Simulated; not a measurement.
Run report: NaHO, dielectric-response calculation

System: NaHO (Cmcm, 6 atoms in the cell).
Method: DFT, PBE, plane waves, PAW, no spin polarisation.

The structure derives from a Materials Project entry. The geometry comes from this level: r2scan-rvv10. Figures and captions count atoms from 1; the log counts them from 0 in places.

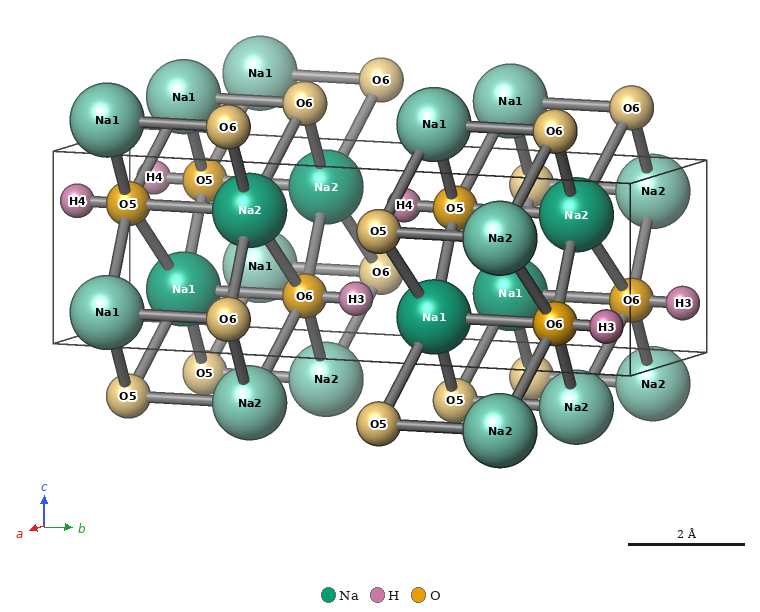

**Figure 1.** The input geometry (ball-and-stick view of the cell 2 times as large as that of the calculation, set on its symmetry axes, seen slightly off an axis; neighbours outside the cell are drawn fainter; atoms are numbered from 1 in the order of the input).

**Key numbers**

| quantity | value |
| --- | --- |
| outcome | converged |
| space group (tolerance 0.01 Å) | Cmcm (63) |
| electrons treated | 32 |
| free energy | −4142.3685 eV |
| Fermi energy | 2.218 eV |
| gap on the k-point mesh | 3.19 eV |
| ε∞ (xx, yy, zz) | 2.33, 2.34, 2.46 |
| Born charges (mean of the diagonal) | O5, O6 (−1.30 e); Na1, Na2 (1.02 e); H3, H4 (0.28 e) |
| hardware | 4 threads of AMD EPYC (Zen 3), 192 GiB of memory available, shared host |
| wall time | 34 s (CPU time 2.1 min) |
| peak memory | 0.88 GiB |

**The input**
```yaml
crystal:
  lattice:
    - [1.6837397135, -5.4259465962, 0.0]
    - [1.6837397135, 5.4259465962, 0.0]
    - [0.0, 0.0, 3.3557784348]
  atoms:
    - { symbol: Na, position: [0.3403135971, 0.6596864029, 0.25] }
    - { symbol: Na, position: [0.6596864029, 0.3403135971, 0.75] }
    - { symbol: H, position: [0.0417007635, 0.9582992365, 0.25] }
    - { symbol: H, position: [0.9582992365, 0.0417007635, 0.75] }
    - { symbol: O, position: [0.8696135744, 0.1303864256, 0.75] }
    - { symbol: O, position: [0.1303864256, 0.8696135744, 0.25] }
kpoints:
  mp_grid: { grid: [6, 6, 6] }
hamiltonian:
  xc: pbe
scf:
  occupations: { method: fixed }
dielectric: {}
```

Launch command:
```bash
dft run input.yaml --threads 4 --pin off --max-ram 7372MiB --backend cpu --events-out ev --progress --plain --runs-dir out
```

**Log**
```
Engine: dft, x86_64-unknown-linux-gnu
Pseudopotentials: kind: paw
Pseudopotential: Na, paw, valence charge 9, recommended cutoff 420 eV (normal), Na.paw
Pseudopotential: H, paw, valence charge 1, recommended cutoff 420 eV (normal), H.paw
Pseudopotential: O, paw, valence charge 6, recommended cutoff 420 eV (normal), O.paw
Functional definition: PBE
  parameter kappa = 0.804
  parameter beta = 0.06672455060314922
  exchange = pbe_x(kappa = kappa, mu = beta*pi^2/3)
  correlation = pbe_c(beta = beta)
Crystal: 6 atoms, lattice volume = 61.316 Å³
Basis set: ecut = 420 eV, 1201 PW (Γ), exchange–correlation on 80×80×48 points (8 copies of the dense FFT grid, shifted against one another)
Bands: 22, of which v1, the nominal top of the filled ones, is band 16 counted from 1 (15 counted from 0)
Symmetry: 8 space group operations
k-points: 112 of 216 (irreducible under 1 space group operation, time reversal used)
Non-local potential: Na, projectors of the file, l = 0: 3, l = 1: 2, l = 2: 1
Non-local potential: H, projectors of the file, l = 0: 2, l = 1: 1
Non-local potential: O, projectors of the file, l = 0: 2, l = 1: 2, l = 2: 1
PAW form: soft (Blöchl's): semilocal exchange-correlation on the pseudo side does not see the compensation charge
PAW one-centre angular grid: Na, 110 points (default); XC on 64 Gauss nodes
PAW one-centre angular grid: H, 110 points (default); XC on 64 Gauss nodes
PAW one-centre angular grid: O, 110 points (default); XC on 64 Gauss nodes
Initial density: superposition of atomic densities (neutral atoms: chi_scale 0, normalization atom), corrected by the library's trained network
Initial wavefunctions: pseudopotential atomic-orbital guess
Functional: x = pbe(κ = 0.804, μ = 0.2195149727645171), c = pbe(β = 0.06672455060314922)
SCF iter   1: F=—  HF=-4142.369199 eV  |F-HF|=—  |Δ(HF+E_count)|=         —  Δρ=1.68e-3  dr2=9.15e-4  ethr=1.77e-3  ⟨swp⟩=4.3  Hψ=9560  notcnv=0  defer=415
preconditioner: auto → none  [insulator: Δε(μ)=3.195 eV  Ē_g=21.990 eV  n_scr=14 (ndim 8)  ℏωp=25.1 eV  f_vac=0.096  ε∞_Penn≈2.3]
SCF iter   2: F=—  HF=-4142.368626 eV  |F-HF|=—  |Δ(HF+E_count)|=   5.73e-4  Δρ=7.65e-4  dr2=1.68e-4  ethr=2.86e-6  ⟨swp⟩=2.0  Hψ=5319  notcnv=0  defer=447
SCF iter   3: F=—  HF=-4142.368463 eV  |F-HF|=—  |Δ(HF+E_count)|=   1.63e-4  Δρ=3.94e-4  dr2=5.70e-5  ethr=5.26e-7  ⟨swp⟩=3.0  Hψ=4483  notcnv=0  defer=448
SCF iter   4: F=—  HF=-4142.368460 eV  |F-HF|=—  |Δ(HF+E_count)|=   3.60e-6  Δρ=1.42e-4  dr2=7.47e-6  ethr=1.78e-7  ⟨swp⟩=2.0  Hψ=3391  notcnv=0  defer=415
SCF iter   5: F=—  HF=-4142.368456 eV  |F-HF|=—  |Δ(HF+E_count)|=   3.47e-6  Δρ=3.79e-5  dr2=3.17e-7  ethr=2.33e-8  ⟨swp⟩=2.5  Hψ=3497  notcnv=0  defer=157
SCF iter   6: F=—  HF=-4142.368457 eV  |F-HF|=—  |Δ(HF+E_count)|=   8.70e-7  Δρ=8.86e-6  dr2=1.89e-8  ethr=9.90e-10  ⟨swp⟩=2.0  Hψ=4093  notcnv=0  defer=156
SCF iter   7: F=—  HF=-4142.368457 eV  |F-HF|=—  |Δ(HF+E_count)|=   5.34e-9  Δρ=2.19e-6  dr2=2.72e-9  ethr=5.91e-11  ⟨swp⟩=2.0  Hψ=4043  notcnv=0  defer=156
SCF iter   8: F=—  HF=-4142.368457 eV  |F-HF|=—  |Δ(HF+E_count)|=   1.08e-9  Δρ=3.98e-7  dr2=1.00e-10  ethr=1.00e-12  ⟨swp⟩=7.2  Hψ=11947  notcnv=0
SCF iter   9: F=-4142.368457 eV  HF=-4142.368457 eV  |F-HF|=9.09e-13  |Δ(HF+E_count)|=  1.46e-11  Δρ=7.29e-8  dr2=2.64e-12  ethr=1.00e-12  ⟨swp⟩=2.7  Hψ=4786  notcnv=0
SCF 1 converged in 9 iterations: F = -4142.368457 eV  dr2 = 2.64e-12
  greatest PAW one-centre occupation: 0.999 electrons in one spin orbital (limit 2), on the Na atom at site 1 (counted from 0), in its partial waves of l = 0
NSCF: frozen V_eff on 2 k-points
DFPT response loops at Γ: preconditioner auto → Resta (q_TF=auto, 2.448 Å⁻¹)  ε∞=4.3 (no band partly filled); β = 1.00, the filter's whole step (`scf.mixing.beta` (0.50) is not read by the response loops at its default; to damp them type it under 1.00, their step now; it binds the ground state too); Broyden in place of MSR1
── the response to a field inside a basis, on 8×8×8 k-points: an SCF that follows is theirs, and a resumed run solves both again ──
Bands: 17, of which v1, the nominal top of the filled ones, is band 16 counted from 1 (15 counted from 0)
k-points: 80 of 512
Initial density: handed on by an earlier stage of this run
Initial wavefunctions: pseudopotential atomic-orbital guess (no wavefunctions were taken with the density)
Eigensolver: Dense (80 Hₖ)
SCF iter   1: F=—  HF=-4142.370345 eV  |F-HF|=—  |Δ(HF+E_count)|=         —  Δρ=4.64e-4  dr2=2.29e-5  ethr=1.00e-1
preconditioner: auto → none  [insulator: Δε(μ)=3.378 eV  Ē_g=18.215 eV  n_scr=14 (ndim 8)  ℏωp=25.1 eV  f_vac=0.095  ε∞_Penn≈2.9]
SCF iter   2: F=—  HF=-4142.370353 eV  |F-HF|=—  |Δ(HF+E_count)|=   7.20e-6  Δρ=2.05e-4  dr2=8.13e-6  ethr=7.17e-8
SCF iter   3: F=—  HF=-4142.370356 eV  |F-HF|=—  |Δ(HF+E_count)|=   2.90e-6  Δρ=1.08e-4  dr2=2.18e-6  ethr=2.54e-8
SCF iter   4: F=-4142.370356 eV  HF=-4142.370356 eV  |F-HF|=2.90e-9  |Δ(HF+E_count)|=   3.43e-7  Δρ=1.07e-5  dr2=3.55e-8  ethr=6.81e-9
SCF 1 converged in 4 iterations: F = -4142.370356 eV  dr2 = 3.55e-8
  greatest PAW one-centre occupation: 0.999 electrons in one spin orbital (limit 2), on the Na atom at site 0 (counted from 0), in its partial waves of l = 0
DFPT response loops at Γ: preconditioner auto → Resta (q_TF=auto, 2.448 Å⁻¹)  ε∞=4.2 (no band partly filled); β = 1.00, the filter's whole step (`scf.mixing.beta` (0.50) is not read by the response loops at its default; to damp them type it under 1.00, their step now; it binds the ground state too); Broyden in place of MSR1
SCF converged after 9 iterations
Free energy (F): -4142.368457 eV
Harris-Foulkes:  -4142.368457 eV  (|F-HF|=9.09e-13)
Internal energy: -4142.368457 eV  (E = F + TS)
E sigma→0 (E₀):  -4142.368457 eV
Fermi energy:    2.217883 eV
--- Per-component energies (eV) ---
  E_band       = -469.842602
  E_kinetic    = 624.286409
  E_local      = -3301.207382  (includes V_loc(G=0)·N_el)
  E_nonlocal   = 330.561579
  E_hartree    = 1171.881275
  E_xc         = -245.857607
  E_vxc        = -314.659328  (∫ρ·V_xc dr)
  E_paw        = -843.972340  (= ΣΔE_a)
  E_vpaw       = -152.588929  (= ΣTr[D̂ρ^β])
  E_aug_tail   = 0.002540  (compensation charges beyond the density's cutoff)
  E_ewald      = -1878.062931
  E_smearing   = -0.000000  (= −TS)
  E_closure    = 0.000000  (closes the sum)
  Σ components = -4142.368457   (vs F -4142.368457, Δ=0.00e0)
--- Band table (eV; the first three rows and the last of 112) ---
  k-point 0: bands = ["-46.8079", "-46.7903", "-18.8516", "-18.7760", "-18.7020", "-18.6992", "-18.6490", "-18.6434", "-15.2734", "-14.6876", "-3.2850", "-1.5059", "1.7371", "1.9541", "2.0128", "2.2179", "5.4051", "11.0499", "11.3072", "13.4529", "13.8141", "16.5891"]
  k-point 1: bands = ["-46.8060", "-46.7907", "-18.8484", "-18.8001", "-18.7027", "-18.6959", "-18.6750", "-18.6500", "-15.1828", "-14.6751", "-3.1456", "-1.6090", "1.3843", "1.6588", "1.9614", "2.0112", "6.1048", "11.3944", "11.3972", "13.2057", "14.0379", "14.5861"]
  k-point 2: bands = ["-46.8012", "-46.7923", "-18.8519", "-18.8456", "-18.7230", "-18.7140", "-18.6812", "-18.6547", "-14.9736", "-14.6797", "-2.7774", "-1.8987", "0.7648", "0.8395", "1.9785", "2.0061", "7.4847", "10.6687", "11.6607", "12.9835", "14.0151", "14.5997"]
  k-point 111: bands = ["-46.7960", "-46.7960", "-18.8810", "-18.8810", "-18.7162", "-18.7162", "-18.6655", "-18.6655", "-14.7632", "-14.7632", "-2.5063", "-2.5063", "0.8083", "0.8083", "1.9966", "1.9966", "8.7702", "8.7702", "12.1256", "12.1256", "14.8443", "14.8443"]
--- Dielectric response (ions clamped): 3 representative field directions + reference, inside a basis on a mesh of 512 k-points (Σ response iterations 18) ---
  ε∞ (high-frequency dielectric tensor):
        2.332326    -0.000000    -0.000000
       -0.000000     2.336830    -0.000000
       -0.000000    -0.000000     2.462927
  Born effective charges Z* (e; rows j = field, columns β = displacement):
    site 0:
         1.01030   -0.00000   -0.00000
         0.00000    1.06865   -0.00000
        -0.00000   -0.00000    0.98289
    site 1:
         1.01030   -0.00000   -0.00000
         0.00000    1.06865   -0.00000
        -0.00000   -0.00000    0.98289
    site 2:
         0.25750    0.00000   -0.00000
         0.00000    0.11953   -0.00000
        -0.00000   -0.00000    0.44924
    site 3:
         0.25750    0.00000   -0.00000
         0.00000    0.11953   -0.00000
        -0.00000   -0.00000    0.44924
    site 4:
        -1.26779    0.00000    0.00000
        -0.00000   -1.18818    0.00000
         0.00000    0.00000   -1.43213
    site 5:
        -1.26779    0.00000    0.00000
        -0.00000   -1.18818    0.00000
         0.00000    0.00000   -1.43213
  Z* charge neutrality: 2.816e-3 e pre-enforcement
  solved inside a basis spanned on kpoints, on 8×8×8 k-points, its susceptibility summed on 10×10×10: ε∞ is read to err by 5.2e-3, Z* by 1.0e-2 e (field_mesh: kpoints solves on kpoints); Z* is corrected for what the basis lacks
```

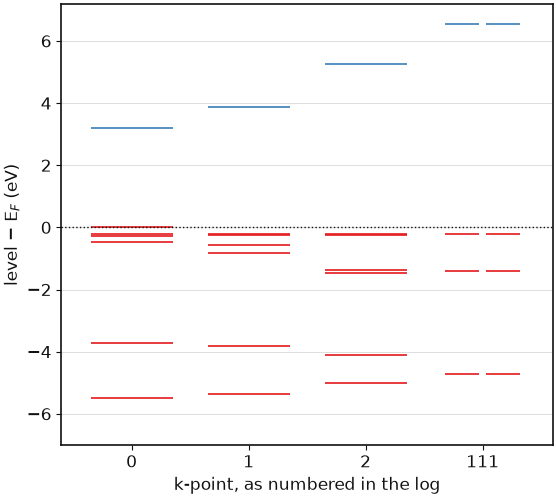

**Figure 2.** Kohn–Sham levels near the Fermi level (dotted) at the few k-points that the log prints; levels within 0.02 eV of each other stand side by side. Among these points the highest filled and lowest empty levels are 3.19 eV apart, which is the gap on the mesh.
